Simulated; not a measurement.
System: Ba₂ZrO₄, space group I4/mmm (No. 139).

Input file:
```
crystal:
  lattice:
    - [-2.0859651117, 2.0859651117, 6.6621662692]
    - [2.0859651117, -2.0859651117, 6.6621662692]
    - [2.0859651117, 2.0859651117, -6.6621662692]
  atoms:
    - { symbol: Ba, position: [0.6470490061, 0.6470490061, 0.0] }
    - { symbol: Ba, position: [0.3529509939, 0.3529509939, 0.0] }
    - { symbol: Zr, position: [0.0, 0.0, 0.0] }
    - { symbol: O, position: [0.8417137616, 0.8417137616, 0.0] }
    - { symbol: O, position: [0.1582862384, 0.1582862384, 0.0] }
    - { symbol: O, position: [0.5, 0.0, 0.5] }
    - { symbol: O, position: [0.0, 0.5, 0.5] }
kpoints:
  mp_grid: { grid: [6, 6, 6] }
hamiltonian:
  xc: pbesol
scf:
  occupations: { method: fixed }
phonons:
  method: dfpt
  dielectric: true
  qpoints: [[0, 0, 0]]
  rigid_motions: translations
```

Command:
```bash
dft run input.yaml --threads 4 --pin off --max-ram 6451MiB --backend cpu --events-out ev --progress --plain --runs-dir out
```

Method: perturbation theory at the zone centre of a relaxed insulator, optical modes (intensities summed over a level), dielectric tensors and Born charges, a negative frequency is imaginary, spin-unpolarised plane waves. Level: PBEsol.

| setting | value |
| --- | --- |
| periodic directions | 3 |
| potentials | PAW |
| wave cutoff | 420 eV |
| k mesh | 6×6×6 |

What does the calculation give for the infrared spectrum of the zone-centre phonons?

The strongest infrared line is at 207.7 cm⁻¹, followed by 517.3 (95 % of it), 311.1 (85 % of it) and 85.3 (76 % of it).

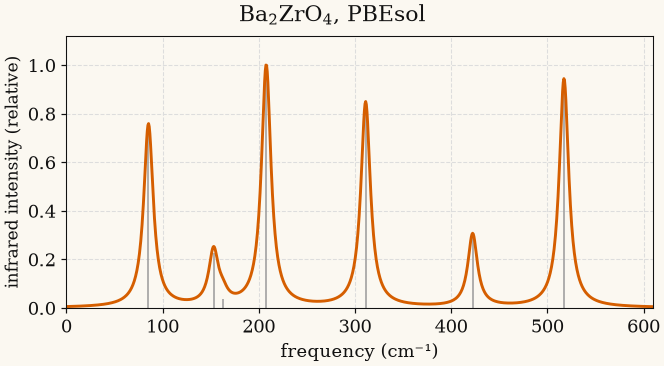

Lines are broadened by Lorentzians of 12 cm⁻¹ full width; the spectrum is scaled to its strongest line. These are zero-field (TO) frequencies; inactive modes don't show.

Timing: the PBEsol phonon run behind this took 4.8 min of wall time on 4 threads of Arm Neoverse V2, with a peak memory of 2.4 GiB. The host was shared with other jobs. The program was a development build.
